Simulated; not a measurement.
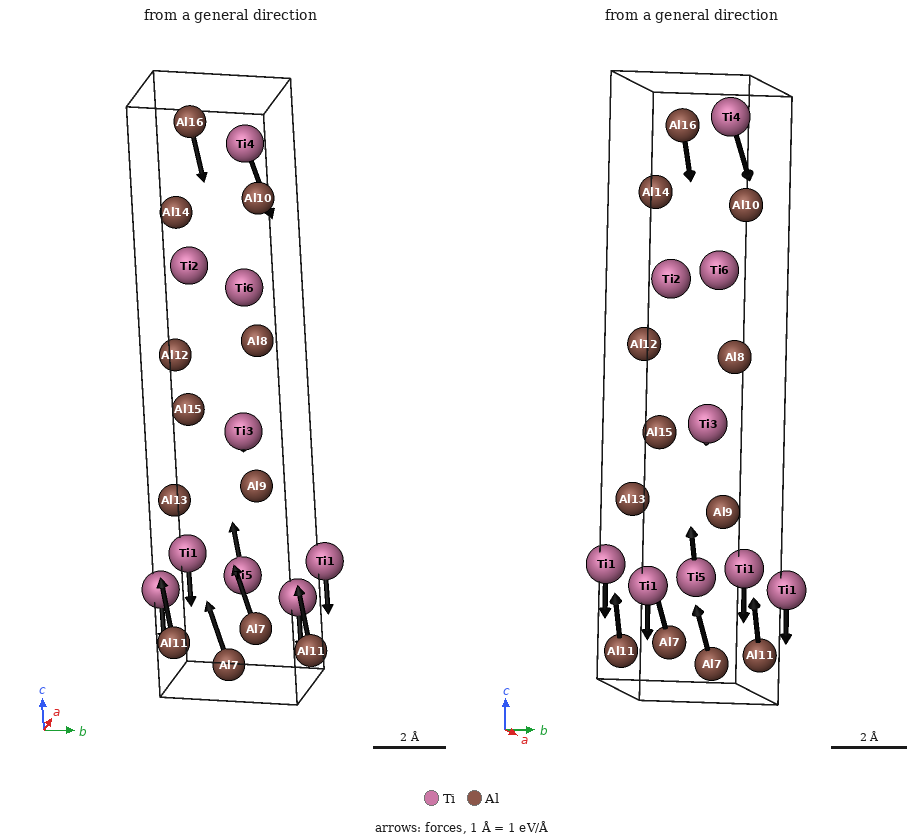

Drawn in the spheres-only manner and seen from two general directions. Atoms at the boundary of the simulation cell (the box) are drawn once for each face, edge or corner they touch. The arrows are the computed forces on the atoms.

System: Ti$_{3}$Al$_{5}$. Level of theory and settings: DFT PBEsol, scalar-relativistic, plane waves, PAW, an energy cutoff of 420 eV, the zone sampled with 10×10×3 points, Gaussian smearing of 0.15 eV, no spin polarisation.

> Are the atoms in equilibrium?

No. The atoms still feel forces of up to about 1.8 eV/Å, far above a usual threshold of 0.01 to 0.03 eV/Å.

> Where is the maximum force, and how large is it?

Ti4, about 1.8 eV/Å.

Its origin is a structure listed in the Materials Project. The cell was then strained or its atoms displaced on purpose. It was run through an electronic-structure code as a DFT input.

Timing: the PBEsol single point behind this (16 atoms in its input) took 52 s of wall time on 2 threads of Arm Neoverse V2, with a peak memory of 1.2 GiB. The host was shared, and the program was a development build.
